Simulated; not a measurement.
A periodic structure is given below.

```cif
data_structure
_symmetry_space_group_name_H-M 'P 1'
_symmetry_Int_Tables_number 1
_cell_length_a 4.2089
_cell_length_b 4.2089
_cell_length_c 4.2089
_cell_angle_alpha 90.000
_cell_angle_beta 90.000
_cell_angle_gamma 90.000
_cell_volume 74.56
loop_
_atom_site_label
_atom_site_type_symbol
_atom_site_fract_x
_atom_site_fract_y
_atom_site_fract_z
_atom_site_occupancy
Zr1 Zr 0.00000 0.00000 0.00000 1
Pb1 Pb 0.50000 0.50000 0.50000 1
O1 O 0.50000 0.00000 0.00000 1
O2 O 0.00000 0.00000 0.50000 1
O3 O 0.00000 0.50000 0.00000 1
```

What does this file describe?

Answer. The solid is ZrPbO3. Its lattice is primitive cubic, its space group Pm-3m (No. 221). The arrangement is known as cubic perovskite. With Z = 1, the cell contains 1 Zr, 1 Pb, 3 O. The Zr atoms are each bonded to six O in an octahedral arrangement at 2.10 Å. The neighbours of Pb are twelve O in a cuboctahedral arrangement at 2.98 Å. The neighbours of O are four Pb and two Zr in a distorted octahedral arrangement (2.98 Å to Pb, 2.10 Å to Zr). The bonds build a three-dimensional framework.

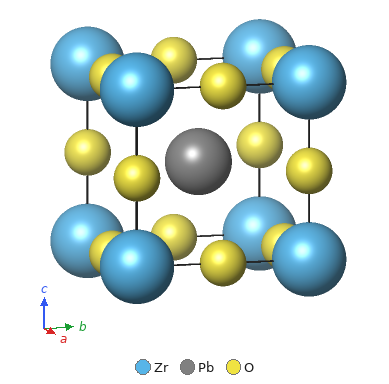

Spheres-only drawing of the structure, looking slightly off an axis. Lines trace the edges of the conventional unit cell.

The structure was taken from a structure listed in the Materials Project. Earlier steps of the study may have refined or changed the cell and positions. The program was used for an electronic-structure calculation on it.

A run of the PBE single point behind this (5 atoms in its input) took 2 s on 2 threads of Intel Xeon Platinum 8259CL (Skylake/Cascade Lake), with a peak memory of 0.44 GiB. Command: `dft run input.yaml --threads 2 --pin off --max-ram 5120MiB --backend cpu --events-out ev --progress --plain --runs-dir out`. The host was shared with other jobs. The program was a development build.
